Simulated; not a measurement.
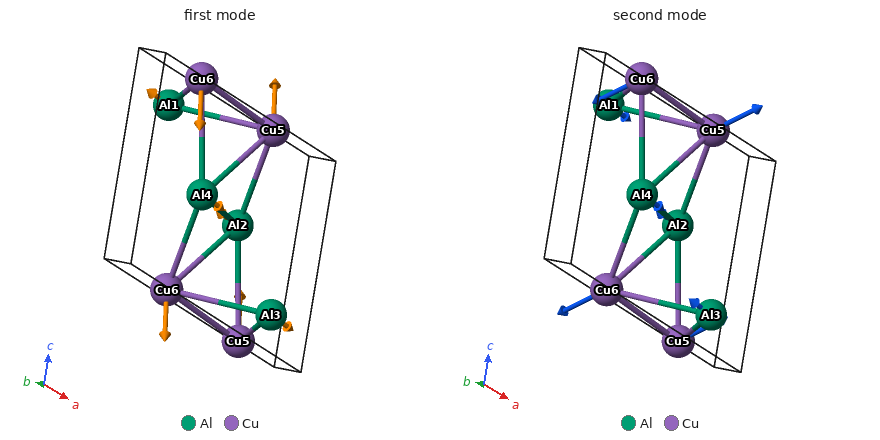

The system is Al2Cu (I4/mcm, No. 140; 6 atoms in the cell); the picture shows the reference structure; its two panels give the patterns of the first and the second mode as arrows. 
- The energy is mapped over two normal modes frozen in (zone-centre modes of the 6-atom cell of this scan).
- First axis: amplitude of mode 4 (138 cm⁻¹), largest displacement. Second axis: amplitude of mode 5 (138 cm⁻¹), largest displacement.
- Nothing is relaxed (the cell and all other modes fixed).
- The scan uses an 11 × 11 grid; 21 points were computed and 100 follow by symmetry.
- Points are written as (first, second).
- All energies are given in meV per cell relative to the lowest grid point.
- Theory: DFT PBE, scalar-relativistic, plane waves, PAW. Settings: cutoff 520 eV, k-mesh 10×10×10, gaussian smearing 0.15 eV, no spin polarisation.

Its coordinates:

```yaml
crystal:
  lattice:
    - [-3.02615, 3.02615, 2.44128]
    - [3.02615, -3.02615, 2.44128]
    - [3.02615, 3.02615, -2.44128]
  atoms:
    - { symbol: Al, position: [0.15872, 0.65872, 0.81744] }
    - { symbol: Al, position: [0.65872, 0.84128, 0.50000] }
    - { symbol: Al, position: [0.84128, 0.34128, 0.18256] }
    - { symbol: Al, position: [0.34128, 0.15872, 0.50000] }
    - { symbol: Cu, position: [0.75000, 0.75000, 0.00000] }
    - { symbol: Cu, position: [0.25000, 0.25000, 0.00000] }
```

Range: amplitude of mode 4 (138 cm⁻¹), largest displacement from −0.135 to 0.135 Å; amplitude of mode 5 (138 cm⁻¹), largest displacement from −0.135 to 0.135 Å.

### Predict the map.

The lowest grid point is at (0.000 Å, 0.000 Å). It is the only kind of minimum in the scanned range. The highest grid point, (−0.135 Å, −0.135 Å), lies 181 meV above the lowest.

```
second ↓, first →  −0.135  −0.108  −0.081  −0.054  −0.027  0.000  0.027  0.054  0.081  0.108  0.135
            0.135     181     148     123     105      94     91     94    105    123    148    181
            0.108     148     116      90      72      62     58     62     72     90    116    148
            0.081     123      90      65      47      36     33     36     47     65     90    123
            0.054     105      72      47      29      18     14     18     29     47     72    105
            0.027      94      62      36      18       7      4      7     18     36     62     94
            0.000      91      58      33      14       4      0      4     14     33     58     91
           −0.027      94      62      36      18       7      4      7     18     36     62     94
           −0.054     105      72      47      29      18     14     18     29     47     72    105
           −0.081     123      90      65      47      36     33     36     47     65     90    123
           −0.108     148     116      90      72      62     58     62     72     90    116    148
           −0.135     181     148     123     105      94     91     94    105    123    148    181
```

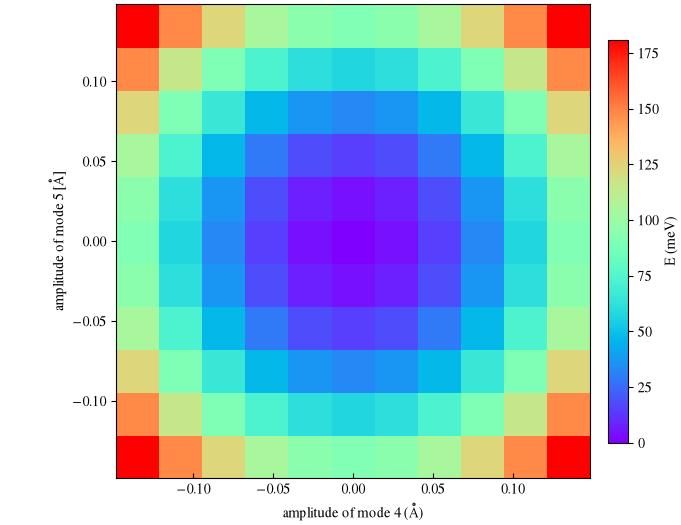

Drawn: one coloured cell a grid point.

The whole map (21 points run) took 5.8 min on 4 threads of AMD EPYC 7B13 (Zen 3) (shared host).

PAW datasets: the set soft_1.
